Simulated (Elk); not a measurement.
# Single-point calculation, with input and output: PbTe

System: PbTe (Fm-3m, 2 atoms in the cell).
Method: DFT, LDA (Perdew-Wang), all-electron APW+lo, Dirac cores, scalar-relativistic bands; ground state, no spin polarisation (Elk 11.2.3 (patched build)).

The structure derives from an entry of the Crystallography Open Database.

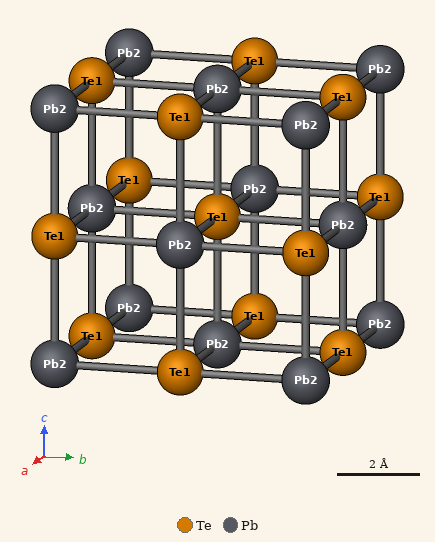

**Figure 1.** The structure as given in the input (ball-and-stick view of the cell 4 times as large as that of the calculation, set on its symmetry axes, seen slightly off an axis; atoms are numbered from 1 in the order of the input). Near neighbours in the crystal (not all of them lie inside the picture): Te has 6 Pb at 3.23 Å; Pb has 6 Te at 3.23 Å.

### Input (elk.in)
```
tasks
  0

xctype
  3

rgkmax
  7.5

gmaxvr
  14.0

lmaxapw
  9

lmaxo
  7

lmaxi
  2

nrmtscf
  1.5

lradstp
  4

nempty
  5

epspot
  1e-06

epsengy
  0.0001

maxscl
  150

swidth
  0.001

sppath
  './'

avec
  0.00000000000 6.10570510867 6.10570510867
  6.10570510867 0.00000000000 6.10570510867
  6.10570510867 6.10570510867 0.00000000000

atoms
  2
  'Te.in'
  1
  0.500000000000 0.500000000000 0.500000000000   0.000 0.000 0.000
  'Pb.in'
  1
  0.000000000000 0.000000000000 0.000000000000   0.000 0.000 0.000

ngridk
  6 6 6
```

Run on 1 thread of Arm Neoverse V2, 24 GiB of memory available, shared host.

Launched with:
```bash
OMP_NUM_THREADS=1 elk
```

### Standard output
```
┌─────────────────────────────────┐
│ Elk code version 11.2.3 started │
└─────────────────────────────────┘

┌──────────────────┐
│ Current task : 0 │
└──────────────────┘

Info(findsymcrys): atomic basis shift (lattice) :
  0.5000000000      0.5000000000      0.5000000000
See GEOMETRY.OUT for new atomic positions

Warning(gndstate): core states of species 1 leak from the muffin-tin :   0.4080520555E-03

Warning(gndstate): core states of species 2 leak from the muffin-tin :   0.1187138295E-02

┌──────────────────┐
│ Elk code stopped │
└──────────────────┘
```

### INFO.OUT (set-up, first and last loops)
```
┌─────────────────────────┐
│ Elk code version 11.2.3 │
└─────────────────────────┘

All units are atomic (Hartree, Bohr, etc.)

┌─────────────────────────────────────────────────┐
│ Ground-state run starting from atomic densities │
└─────────────────────────────────────────────────┘

Lattice vectors :
   0.000000000       6.105705109       6.105705109
   6.105705109       0.000000000       6.105705109
   6.105705109       6.105705109       0.000000000

Reciprocal lattice vectors :
 -0.5145339642      0.5145339642      0.5145339642
  0.5145339642     -0.5145339642      0.5145339642
  0.5145339642      0.5145339642     -0.5145339642

Unit cell volume      :    455.2369142
Brillouin zone volume :   0.5448815896

Muffin-tin inner radius fraction :   0.1000000000E-01

Nuclei treated as point charges

Species : 1 (Te)
 parameters loaded from : Te.in
 name : tellurium
 nuclear charge    :   -52.00000000
 electronic charge :    52.00000000
 atomic mass :    232600.5708
 muffin-tin radius :    2.600000000
 number of radial points in muffin-tin :    897
 inner part over the whole radius :   0.9763707315E-02
 number on inner part of muffin-tin    :    645
 approximate nuclear radius :   0.8944870508E-04
 number of mesh points to nuclear radius :    338
 atomic positions (lattice), magnetic fields (Cartesian) :
  1 :   0.00000000  0.00000000  0.00000000    0.00000000  0.00000000  0.00000000

Species : 2 (Pb)
 parameters loaded from : Pb.in
 name : lead
 nuclear charge    :   -82.00000000
 electronic charge :    82.00000000
 atomic mass :    377702.4943
 muffin-tin radius :    2.800000000
 number of radial points in muffin-tin :   1049
 inner part over the whole radius :   0.9991470427E-02
 number on inner part of muffin-tin    :    761
 approximate nuclear radius :   0.1047603524E-03
 number of mesh points to nuclear radius :    412
 atomic positions (lattice), magnetic fields (Cartesian) :
  1 :   0.50000000  0.50000000  0.50000000    0.00000000  0.00000000  0.00000000

Total number of atoms per unit cell :    2
Total muffin-tin volume :    165.5744992
 ratio of muffin-tin to unit cell volume :   0.3637106176

Spin treatment :
 spin-unpolarised

Number of Bravais lattice symmetries :   48
Number of crystal symmetries         :   48
Crystal has inversion symmetry
Real symmetric eigensolver will be used

k-point grid :      6     6     6
k-point offset :    0.000000000       0.000000000       0.000000000
k-point set is reduced with full crystal symmetry group
Total number of k-points :       16

Muffin-tin radius times maximum |G+k| :    7.500000000
 using average radius
Maximum |G+k| for APW functions       :    2.777777778
Maximum (1/2)|G+k|²                   :    3.858024691
Maximum |G| for potential and density :    14.00000000
Constant for pseudocharge density :   10
 order of it for each species :   17  17
 order of it for pair densities of each species (exact exchange by exxq0 0: 18) :   10  12
Radial integration step length :    4

G-vector grid sizes :     40    40    40
Number of G-vectors :    21187

Maximum angular momentum used for
 APW functions            :    9
 outer part of muffin-tin :    7
 inner part of muffin-tin :    2

Total nuclear charge    :   -134.0000000
Total core charge       :    104.0000000
Total valence charge    :    30.00000000
Total excess charge     :    0.000000000
Total electronic charge :    134.0000000

Effective Wigner radius, rₛ :   0.9325698152

Number of empty states         :     10
Total number of valence states :     26
Total number of core states    :    104

Third-order local-orbitals added for an l without core states : T
Total number of local-orbitals :     30

Exchange-correlation functional :      3     0     0
 Perdew-Wang/Ceperley-Alder, Phys. Rev. B 45, 13244 (1992)
 gradient requirement :    0
 local density approximation (LDA)

Smearing type :    3
 Fermi-Dirac
Smearing width :   0.1000000000E-02
Effective electronic temperature (K) :    315.7750248

Mixing type :    3
 Broyden mixing, J. Phys. A: Math. Gen. 17, L317 (1984)

Kohn-Sham potential initialised from atomic data

┌──────────────────────────────┐
│ Self-consistent loop started │
└──────────────────────────────┘

┌─────────────────┐
│ Loop number : 1 │
└─────────────────┘

Energies :
 Fermi                       :     0.65266229500112E-01
 sum of occupied eigenvalues :     -17079.897240783
 electron kinetic            :      31527.685639382
 core electron kinetic       :      31229.827565970
 Coulomb                     :     -58687.495879872
 Coulomb potential           :     -47868.619040551
 nuclear-nuclear             :     -2150.4200064416
 electron-nuclear            :     -65239.327810932
 Hartree                     :      8702.2519375018
 Madelung                    :     -34753.186359597
 xc potential                :     -738.96383961396
 exchange                    :     -535.79879479527
 correlation                 :     -13.619323917623
 electron entropic           :    -0.48480222636172E-09
 total energy                :     -27709.228359203

Charges :
 core                        :    104.0000000
 valence                     :    30.00000000
 interstitial                :    3.754670888
 muffin-tins (core leakage)
  species : 1 (Te)
   atom 1                    :    50.14017906     (  0.4157096642E-03)
  species : 2 (Pb)
   atom 1                    :    80.10515005     (  0.1238445717E-02)
 total in muffin-tins        :    130.2453291
 total calculated charge     :    133.9980822
 total charge                :    134.0000000
 error                       :   0.1917833866E-02

[... loops left out ...]

┌──────────────────┐
│ Loop number : 15 │
└──────────────────┘

Energies :
 Fermi                       :     0.18113787371104
 sum of occupied eigenvalues :     -17066.874435308
 electron kinetic            :      31529.795888854
 core electron kinetic       :      31230.773757792
 Coulomb                     :     -58689.055681579
 Coulomb potential           :     -47867.379193224
 nuclear-nuclear             :     -2150.4200064416
 electron-nuclear            :     -65243.691448764
 Hartree                     :      8705.0557736269
 Madelung                    :     -34755.366084967
 xc potential                :     -729.29113093909
 exchange                    :     -535.84387832756
 correlation                 :     -13.619593197194
 electron entropic           :    -0.62295468419506E-08
 total energy                :     -27708.723264255

Charges :
 core                        :    104.0000000
 valence                     :    30.00000000
 interstitial                :    3.793916994
 muffin-tins (core leakage)
  species : 1 (Te)
   atom 1                    :    49.97060129     (  0.4080520555E-03)
  species : 2 (Pb)
   atom 1                    :    80.23548171     (  0.1187138295E-02)
 total in muffin-tins        :    130.2060830
 total calculated charge     :    133.9981553
 total charge                :    134.0000000
 error                       :   0.1844733525E-02

┌──────────────────────────────┐
│ Self-consistent loop stopped │
└──────────────────────────────┘

Warning : core states of species 1 leak from the muffin-tin :   0.4080520555E-03

Warning : core states of species 2 leak from the muffin-tin :   0.1187138295E-02

Wrote STATE.OUT
```

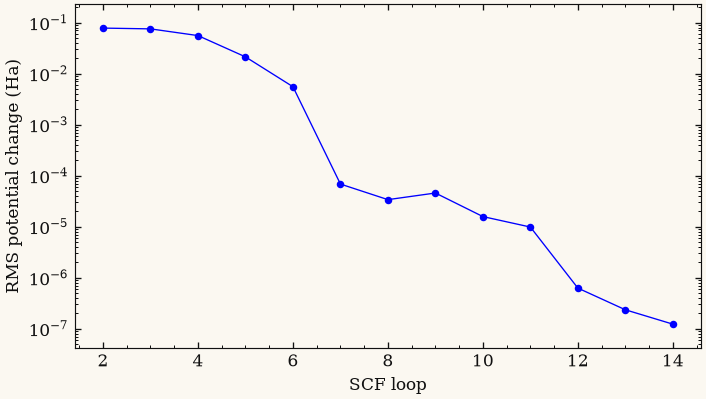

**Figure 2.** Convergence of the self-consistent field: RMS potential change against the SCF loop. The residual falls almost steadily, with no more than small rises.

### Summary

```json
{"quantity": "outcome", "value": "converged"}
{"quantity": "space group (tolerance 0.01 Å)", "value": "Fm-3m (225)"}
{"quantity": "total energy", "value": "−27708.723264 hartree"}
{"quantity": "Fermi energy", "value": "0.181138 hartree"}
{"quantity": "gap on the k-point mesh", "value": "0.65 eV"}
{"quantity": "wall time", "value": "8.9 s"}
{"quantity": "peak memory", "value": "0.08 GiB"}
```

The program warns: core states of species 1 leak from the muffin-tin; core states of species 2 leak from the muffin-tin. Spin–orbit coupling is left out, which matters for Pb.
